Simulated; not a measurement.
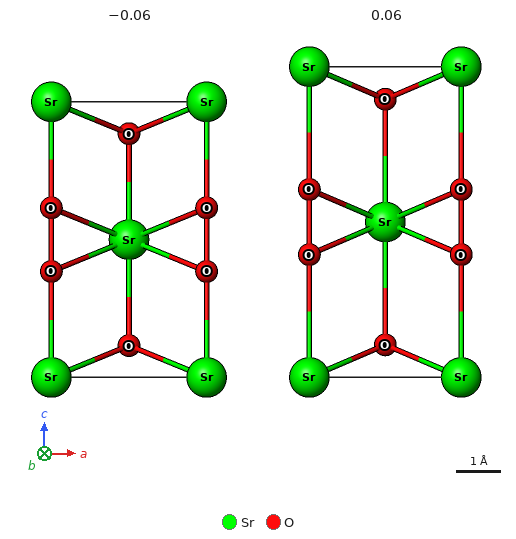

A crystal of SrO2 (set up in I4/mmm), under uniaxial strain along c (a, b and atoms relaxed), with energies (extrapolated to zero smearing) counted from the relaxed crystal, which is the row at zero. The picture shows the first and the last member. The picture is a ball-and-stick view of the cell of the calculation, seen along the b axis.

Computed with an electronic-structure code: DFT PBE, scalar-relativistic, plane waves, PAW. Set-up: plane-wave cutoff 420 eV; k-point mesh 6 × 6 × 4; occupations gaussian; smearing width 0.02 eV; no spin polarisation; force threshold 0.008 eV/Å.

```json
{"strain": "−0.06", "energy (meV/atom)": "17.64", "a (Å)": "3.610", "c (Å)": "6.409", "band gap (eV)": "2.77"}
{"strain": "−0.04", "energy (meV/atom)": "6.87", "a (Å)": "3.592", "c (Å)": "6.545", "band gap (eV)": "2.88"}
{"strain": "−0.02", "energy (meV/atom)": "1.45", "a (Å)": "3.577", "c (Å)": "6.681", "band gap (eV)": "2.97"}
{"strain": "0.0", "energy (meV/atom)": "0.00", "a (Å)": "3.563", "c (Å)": "6.818", "band gap (eV)": "2.99"}
{"strain": "0.02", "energy (meV/atom)": "?", "a (Å)": "?", "c (Å)": "?", "band gap (eV)": "?"}
{"strain": "0.04", "energy (meV/atom)": "4.17", "a (Å)": "3.541", "c (Å)": "7.090", "band gap (eV)": "2.97"}
{"strain": "0.06", "energy (meV/atom)": "8.39", "a (Å)": "3.533", "c (Å)": "7.227", "band gap (eV)": "2.96"}
```

**One row is withheld. What does the calculation give there?**

A parabola through three neighbouring rows (0.0, 0.04, 0.06) gives, with Lagrange weights, (0.3333)(0.00) + (1.0000)(4.17) + (−0.3333)(8.39) = 1.37 meV/atom. The calculation gives 1.15 meV/atom (a = 3.551 Å, c = 6.954 Å). The estimate is 0.22 meV/atom too high. For the gap a parabola through the rows 0.0, 0.04, 0.06 gives 2.98 eV, and the calculation 2.98 eV (semilocal gaps, lower than measured ones as a rule). From the first member to the last: O–Sr 2.464 → 2.856 Å, Sr–Sr 3.610 → 3.533 Å, O–Sr 2.658 → 2.610 Å.

The whole series:

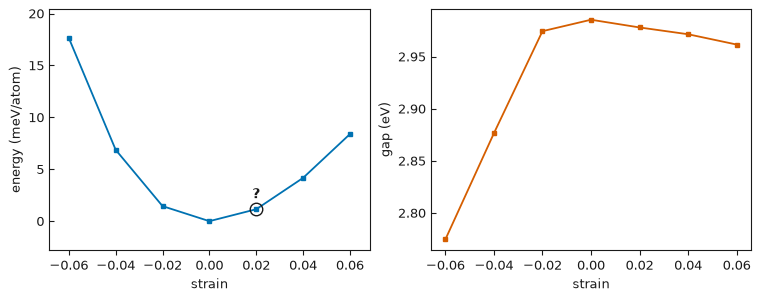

Wall-clock times with 6 atoms in the input, where recorded: PBE single point, 3.6 s; PBE cell relaxation (6 runs), 31 to 43 s each. They ran on one thread (processor not recorded). Launch command of the longest: `dft run input.yaml --threads 1 --pin off --max-ram 1331MiB --backend cpu --events-out ev --progress --plain --runs-dir out`. The times give a sense of scale, and aren't a controlled comparison. The program was a development build.
